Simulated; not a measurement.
# What a change does: single-point calculation on W2N

System: W2N (P1, 9 atoms in the cell, total charge +1).
Method of run 1: DFT, PBEsol, plane waves, PAW, no spin polarisation.

The structure derives from a Materials Project entry. Text and figures count atoms from 1; the logs count them from 0 in places.

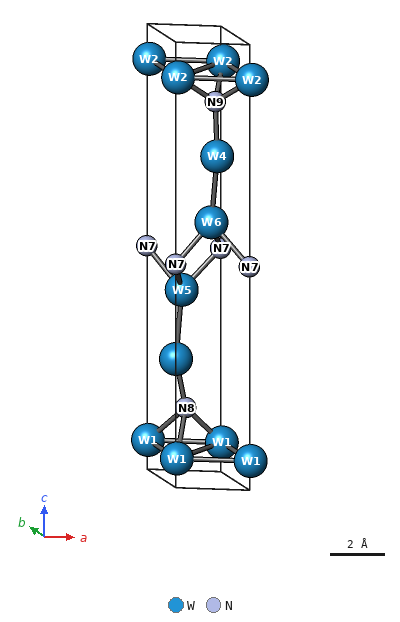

Fig. 1: The structure (ball-and-stick view of the cell of the calculation, seen slightly off an axis; atoms are numbered from 1 in the order of the input). An atom can appear more than once, as a periodic image. Near neighbours in the periodic cell (some may lie outside the picture): W has 3 N at 1.91 to 2.31 Å and 7 W at 2.53 to 2.80 Å; W has 1 N at 1.99 to 2.11 Å and 7 W at 2.64 to 2.80 Å; N has 6 W at 2.09 to 2.27 Å; N has 4 W at 1.91 to 2.31 Å.

Input file, run 1:
```yaml
crystal:
  lattice:
    - [2.8024643086, 0.0, 0.0]
    - [-1.4012321543, 2.4270052845, 0.0]
    - [0.0, 0.0, 17.4516839941]
  atoms:
    - { symbol: W, position: [0.0071563197, -0.0157221074, 0.0662832107] }
    - { symbol: W, position: [0.0307476999, 0.000279864, 0.9213004768] }
    - { symbol: W, position: [0.2411745338, 0.614340809, 0.2648042422] }
    - { symbol: W, position: [0.6692578521, 0.2790989363, 0.7360982013] }
    - { symbol: W, position: [0.3655837593, 0.7336300108, 0.4157343925] }
    - { symbol: W, position: [0.6095182689, 0.326183371, 0.5856121069] }
    - { symbol: "N", position: [0.0053114877, 0.025227717, 0.5006150174] }
    - { symbol: "N", position: [0.4064860785, 0.7018229585, 0.1529970084] }
    - { symbol: "N", position: [0.6647640002, 0.3351384407, 0.8565553438] }
basis:
  ecutwfc: 420
kpoints:
  mp_grid: { grid: [18, 18, 4] }
hamiltonian:
  xc: pbesol
scf:
  occupations: { method: gaussian, width: 0.15 }
  algorithm: density_mixing
output:
  forces: true
  eigenvalues: true
  stress: true
total_charge: 1
```

Launched with:
```bash
dft run input.yaml --threads 2 --pin off --max-ram 5120MiB --backend cpu --events-out ev --progress --plain --runs-dir out
```

Hardware: 2 threads of AMD EPYC (Zen 5), 32 GiB of memory available, shared host.

Output, shortened to warnings, some set-up lines, iterations and results (run 1):
```
Basis set: ecut = 420 eV, 2363 PW (Γ), exchange–correlation on 40×40×240 points (8 copies of the dense FFT grid, shifted against one another)
Symmetry: 1 space group operations
k-points: 652 of 1296 (time reversal used)
Initial density: superposition of atomic densities (neutral atoms scaled as one to the charged cell's electrons: chi_scale 0, normalization atom), corrected by the library's trained network
[...]
SCF iter   1: F=—  HF=-62690.832392 eV  |F-HF|=—  |Δ(HF+E_count)|=         —  Δρ=4.00e-2  dr2=1.44e1  ethr=1.77e-3  ⟨swp⟩=4.7  Hψ=144253  notcnv=0
SCF iter   2: F=—  HF=-62690.260396 eV  |F-HF|=—  |Δ(HF+E_count)|=   5.72e-1  Δρ=1.89e-2  dr2=4.78e0  ethr=1.77e-3  ⟨swp⟩=2.0  Hψ=50204  notcnv=0  defer=1362
SCF iter   3: F=—  HF=-62690.034836 eV  |F-HF|=—  |Δ(HF+E_count)|=   2.26e-1  Δρ=3.35e-3  dr2=2.55e-1  ethr=1.77e-3  ⟨swp⟩=2.1  Hψ=47587  notcnv=0  defer=1371
SCF iter   4: F=—  HF=-62690.024651 eV  |F-HF|=—  |Δ(HF+E_count)|=   1.02e-2  Δρ=1.42e-3  dr2=2.35e-2  ethr=2.60e-4  ⟨swp⟩=1.1  Hψ=44186  notcnv=0  defer=1271
SCF iter   5: F=—  HF=-62690.023235 eV  |F-HF|=—  |Δ(HF+E_count)|=   1.42e-3  Δρ=3.69e-4  dr2=9.02e-4  ethr=2.40e-5  ⟨swp⟩=1.8  Hψ=38542  notcnv=0  defer=1271
SCF iter   6: F=—  HF=-62690.023229 eV  |F-HF|=—  |Δ(HF+E_count)|=   5.54e-6  Δρ=1.32e-4  dr2=2.56e-5  ethr=9.20e-7  ⟨swp⟩=2.0  Hψ=49861  notcnv=0  defer=1271
SCF iter   7: F=—  HF=-62690.023214 eV  |F-HF|=—  |Δ(HF+E_count)|=   1.49e-5  Δρ=3.86e-5  dr2=5.79e-6  ethr=2.61e-8  ⟨swp⟩=2.0  Hψ=53564  notcnv=0  defer=1271
SCF iter   8: F=—  HF=-62690.023214 eV  |F-HF|=—  |Δ(HF+E_count)|=   5.17e-7  Δρ=1.05e-5  dr2=5.13e-7  ethr=5.91e-9  ⟨swp⟩=2.0  Hψ=47673  notcnv=0  defer=1271
SCF iter   9: F=-62690.023214 eV  HF=-62690.023214 eV  |F-HF|=4.98e-8  |Δ(HF+E_count)|=   5.02e-8  Δρ=3.34e-6  dr2=5.70e-8  ethr=1.02e-10  ⟨swp⟩=12.4  Hψ=153205  notcnv=0
SCF 1 converged in 9 iterations: F = -62690.023214 eV  dr2 = 5.70e-8
SCF converged after 9 iterations
Free energy (F): -62690.023214 eV
Harris-Foulkes:  -62690.023214 eV  (|F-HF|=4.98e-8)
Internal energy: -62689.944774 eV  (E = F + TS)
E sigma→0 (E₀):  -62689.983994 eV
Entropy (-TS):   -0.078439 eV (-8.715 meV/atom)
Fermi energy:    19.495847 eV
--- Per-component energies (eV) ---
  E_band       = -613.283046
  E_kinetic    = 3065.419661
  E_local      = -4700.478728  (includes V_loc(G=0)·N_el)
  E_nonlocal   = 156.058041
  E_hartree    = 1660.569858
  E_xc         = -1753.540894
  E_vxc        = -1638.776624  (∫ρ·V_xc dr)
  E_paw        = -50980.801704  (= ΣΔE_a)
  E_vpaw       = -816.643286  (= ΣTr[D̂ρ^β])
  E_aug_tail   = -0.000130  (compensation charges beyond the density's cutoff)
  E_ewald      = -10138.585930
  E_core_change = 1.415050  (= ΣΔE_core)
  E_smearing   = -0.078439  (= −TS)
  E_closure    = -0.000000  (closes the sum)
  E_deformation_potential = 27.341129  (in the stress; not in F)
  Σ components = -62690.023214   (vs F -62690.023214, Δ=0.00e0)
--- Forces (eV/Å), atoms counted from 1 ---
  atom   1  W      0.61139734     0.56106565     4.62312497
  atom   2  W     -1.20269482    -0.26053636     0.78278040
  atom   3  W     -0.78474351    -1.17257302    -1.72450372
  atom   4  W      1.02245786    -0.53549638     0.83116516
  atom   5  W      0.53359962     0.52438397     0.85760440
  atom   6  W     -0.17445547     0.97250840    -0.74249436
  atom   7  N     -0.49232303     0.08870942    -0.10392976
  atom   8  N     -0.56075254    -0.44155142    -1.62174740
  atom   9  N      1.04752180     0.26349354    -2.90201202
  max |Σ_I F_I| component: 1.23e-5 eV/Å
--- Stress (GPa, compression-positive) ---
       11.194309       3.977022       4.161595
        3.977022       9.401556       1.386211
        4.161595       1.386211      -5.902189
  P = ⅓ Tr σ = 4.8979 GPa (48.979 kbar)
```

The input of run 2 differs as follows (lines with − go, lines with + come):
```diff
-  algorithm: density_mixing
-total_charge: 1
```

Predict how the results change.

The total energies belong to different systems, so their difference says nothing on which is more stable or more accurate. The pressure goes from 4.90 to −0.06 GPa. The largest force goes from 4.697 to 4.546 eV/Å. A charged cell is computed with a uniform neutralising background, so its energy and pressure depend on the cell and aren't those of a real crystal. The SCF takes 8 iterations against 9.

Output, shortened to warnings, some set-up lines, iterations and results (run 2):
```
Basis set: ecut = 420 eV, 2363 PW (Γ), exchange–correlation on 40×40×240 points (8 copies of the dense FFT grid, shifted against one another)
Symmetry: 1 space group operations
k-points: 652 of 1296 (time reversal used)
Initial density: superposition of atomic densities (neutral atoms: chi_scale 0, normalization atom), corrected by the library's trained network
[...]
SCF iter   1: F=—  HF=-62670.698695 eV  |F-HF|=—  |Δ(HF+E_count)|=         —  Δρ=2.48e-2  dr2=5.28e0  ethr=1.77e-3  ⟨swp⟩=4.7  Hψ=146591  notcnv=0
SCF iter   2: F=—  HF=-62670.517768 eV  |F-HF|=—  |Δ(HF+E_count)|=   1.81e-1  Δρ=1.12e-2  dr2=1.66e0  ethr=1.77e-3  ⟨swp⟩=1.0  Hψ=44992  notcnv=0  defer=23
SCF iter   3: F=—  HF=-62670.453294 eV  |F-HF|=—  |Δ(HF+E_count)|=   6.45e-2  Δρ=1.85e-3  dr2=8.07e-2  ethr=1.68e-3  ⟨swp⟩=1.0  Hψ=37494  notcnv=0  defer=23
SCF iter   4: F=—  HF=-62670.450808 eV  |F-HF|=—  |Δ(HF+E_count)|=   2.49e-3  Δρ=7.79e-4  dr2=6.81e-3  ethr=8.16e-5  ⟨swp⟩=1.0  Hψ=40710  notcnv=0  defer=605
SCF iter   5: F=—  HF=-62670.450441 eV  |F-HF|=—  |Δ(HF+E_count)|=   3.67e-4  Δρ=2.17e-4  dr2=2.95e-4  ethr=6.87e-6  ⟨swp⟩=1.6  Hψ=40393  notcnv=0  defer=802
SCF iter   6: F=—  HF=-62670.450437 eV  |F-HF|=—  |Δ(HF+E_count)|=   3.67e-6  Δρ=8.57e-5  dr2=9.03e-6  ethr=2.98e-7  ⟨swp⟩=2.0  Hψ=53654  notcnv=0  defer=879
SCF iter   7: F=—  HF=-62670.450426 eV  |F-HF|=—  |Δ(HF+E_count)|=   1.12e-5  Δρ=2.06e-5  dr2=6.64e-7  ethr=9.12e-9  ⟨swp⟩=2.0  Hψ=54556  notcnv=0  defer=1214
SCF iter   8: F=-62670.450426 eV  HF=-62670.450426 eV  |F-HF|=4.89e-8  |Δ(HF+E_count)|=   4.98e-8  Δρ=4.40e-6  dr2=6.57e-8  ethr=1.01e-10  ⟨swp⟩=11.3  Hψ=165755  notcnv=0
SCF 1 converged in 8 iterations: F = -62670.450426 eV  dr2 = 6.57e-8
SCF converged after 8 iterations
Free energy (F): -62670.450426 eV
Harris-Foulkes:  -62670.450426 eV  (|F-HF|=4.89e-8)
Internal energy: -62670.381567 eV  (E = F + TS)
E sigma→0 (E₀):  -62670.415996 eV
Entropy (-TS):   -0.068859 eV (-7.651 meV/atom)
Fermi energy:    19.653747 eV
--- Per-component energies (eV) ---
  E_band       = -590.218962
  E_kinetic    = 3093.808697
  E_local      = -4705.529778  (includes V_loc(G=0)·N_el)
  E_nonlocal   = 160.922948
  E_hartree    = 1668.376504
  E_xc         = -1766.496835
  E_vxc        = -1655.553704  (∫ρ·V_xc dr)
  E_paw        = -50984.292094  (= ΣΔE_a)
  E_vpaw       = -820.619414  (= ΣTr[D̂ρ^β])
  E_aug_tail   = -0.000129  (compensation charges beyond the density's cutoff)
  E_ewald      = -10138.585930
  E_core_change = 1.415050  (= ΣΔE_core)
  E_smearing   = -0.068859  (= −TS)
  E_closure    = -0.000000  (closes the sum)
  Σ components = -62670.450426   (vs F -62670.450426, Δ=0.00e0)
--- Forces (eV/Å), atoms counted from 1 ---
  atom   1  W      0.62148604     0.56326975     4.46784408
  atom   2  W     -1.22899598    -0.23557085     1.32121181
  atom   3  W     -0.73970806    -1.20436868    -1.52034955
  atom   4  W      1.04533008    -0.53764106     0.66831562
  atom   5  W      0.49503739     0.54286657     0.70570790
  atom   6  W     -0.16756365     0.98787710    -0.54685683
  atom   7  N     -0.48479113     0.09954071    -0.14478993
  atom   8  N     -0.57533026    -0.45341507    -1.53615018
  atom   9  N      1.03455376     0.23744566    -3.41495494
  max |Σ_I F_I| component: 2.20e-5 eV/Å
--- Stress (GPa, compression-positive) ---
        4.601325       4.118754       4.574373
        4.118754       2.342010       1.527309
        4.574373       1.527308      -7.126894
  P = ⅓ Tr σ = -0.0612 GPa (-0.612 kbar)
```

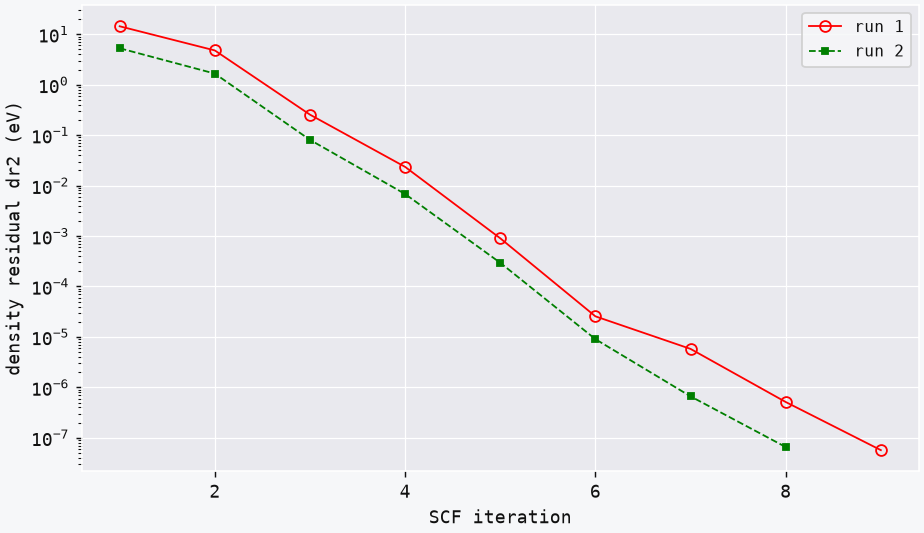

Fig. 2: Convergence of the two runs: density residual dr2 against the SCF iteration. Run 1 takes 9 iterations in all, and run 2 takes 8.

The two runs side by side:

```tsv
quantity	run 1	run 2
outcome	converged	converged
free energy per atom (eV)	−6965.5581	−6963.3834
energy per atom, smearing taken to zero (eV)	−6965.5538	−6963.3796
gap on the mesh (eV)	0.00	0.00
pressure (GPa)	4.90	−0.06
largest force (eV/Å)	4.697	4.546
SCF iterations	9	8
irreducible k-points	652	652
plane waves at Γ	2363	2363
wall time (shared host)	61 s	60 s
```

For both runs: Spin–orbit coupling is left out, which matters for W. For run 1: The cell is charged and computed with a neutralising background, so its energy and pressure depend on the cell and aren't those of a real crystal. For run 2: The cell holds an odd number of electrons but the run has no spin polarisation.
